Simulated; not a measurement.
Input structure:

```
Hf Si O
1.0
     6.64491    0.00000    0.00000
     0.00000    6.64491    0.00000
     0.00000    0.00000    6.01495
Hf Si O
4 4 16
Direct
  0.00000 0.00000 0.00000
  0.00000 0.50000 0.25000
  0.50000 0.50000 0.50000
  0.50000 0.00000 0.75000
  0.50000 0.00000 0.25000
  0.00000 0.00000 0.50000
  0.00000 0.50000 0.75000
  0.50000 0.50000 0.00000
  0.50000 0.31579 0.81894
  0.68421 0.00000 0.06894
  0.31579 0.00000 0.06894
  0.00000 0.18421 0.31894
  0.31579 0.50000 0.18106
  0.50000 0.18421 0.43106
  0.50000 0.81579 0.43106
  0.18421 0.00000 0.68106
  0.00000 0.81579 0.31894
  0.18421 0.50000 0.56894
  0.81579 0.50000 0.56894
  0.50000 0.68421 0.81894
  0.81579 0.00000 0.68106
  0.00000 0.68421 0.93106
  0.00000 0.31579 0.93106
  0.68421 0.50000 0.18106
```

> Interpret the file: composition, symmetry and coordination.

The solid is HfSiO4. The lattice is body-centred tetragonal and the space group I4_1/amd (No. 141). With Z = 4, the cell contains 4 Hf, 4 Si, 16 O. Hf is coordinated by eight O at 2.14 to 2.28 Å. Si sits among four O in a distorted tetrahedral arrangement at 1.64 Å. O is coordinated by two Hf and one Si (2.14 to 2.28 Å to Hf, 1.64 Å to Si). Some metal-metal contacts may not be counted. The bonds build a three-dimensional framework.

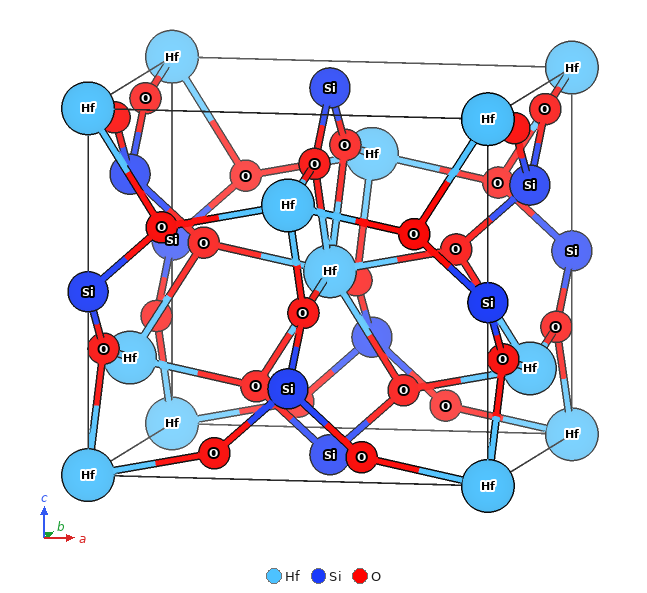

Structure drawing (ball-and-stick), viewed slightly off an axis. One conventional unit cell is framed, with atoms on its boundary repeated.

Origin of the cell: a structure listed in the Materials Project. Atoms and cell were optimised with the program, DFT PBE, scalar-relativistic, plane waves, PAW.

The PBE cell relaxation behind this (12 atoms in its input) took 9.4 s of wall time on 8 threads of Arm Neoverse V2, with a peak memory of 0.82 GiB. Command: `dft run input.yaml --threads 8 --pin off --max-ram 16384MiB --backend cpu --events-out ev --progress --plain --runs-dir out`. The host was shared with other jobs. The program was a development build.
